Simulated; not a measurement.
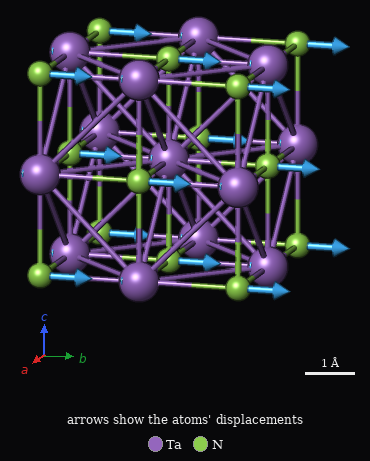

The lowest optical mode of a crystal of TaN relaxed at 20 GPa, space group Fm-3m (No. 225), at the zone centre. The blue arrows give the relative displacements of the atoms. Style: ball-and-stick. Shown: the conventional cell (4 times the calculation's cell), slightly off an axis. Lengths and directions refer to the drawn axes.

Theory: DFT PBEsol, scalar-relativistic, plane waves, PAW.

Input
```yaml
crystal:
  lattice:
    - [0.0, 2.1520124086, 2.1520124086]
    - [2.1520124086, 0.0, 2.1520124086]
    - [2.1520124086, 2.1520124086, 0.0]
  atoms:
    - { symbol: Ta, position: [0.5, 0.5, 0.5] }
    - { symbol: "N", position: [0.0, 0.0, 0.0] }
basis:
  ecutwfc: 420
kpoints:
  mp_grid: { grid: [16, 16, 16] }
hamiltonian:
  xc: pbesol
scf:
  occupations: { method: fermi_dirac, width: 0.15 }
output:
  eigenvalues: true
phonons:
  method: dfpt
  eigenvectors: true
```

Launched with:
```bash
dft run input.yaml --threads 1 --pin off --max-ram 3072MiB --backend cpu --events-out ev --progress --plain --runs-dir out
```

The frequencies depend somewhat on the k-mesh and the smearing.

Is this crystal at a minimum with respect to the drawn distortion?

Answer. Yes: this softest mode has a real frequency, and so have all others here. That speaks for this wave vector alone: the rest of the zone isn't judged here. This is the T₁u mode (triply degenerate; one member of the set is drawn) at 14.2 THz, the only optical level, infrared-active by symmetry. The N sublattice moves against the Ta sublattice, along b; it stretches short N–Ta bonds (2.15 Å); the kinetic energy is shared as N 93 %, Ta 7 %. In this calculation the crystal has no gap, so free carriers would screen its infrared response.

Cost: the PBEsol phonon run behind this took 34 s of wall time on one thread of Arm Neoverse V1, with a peak memory of 0.57 GiB. The host was shared, and the program was a development build.
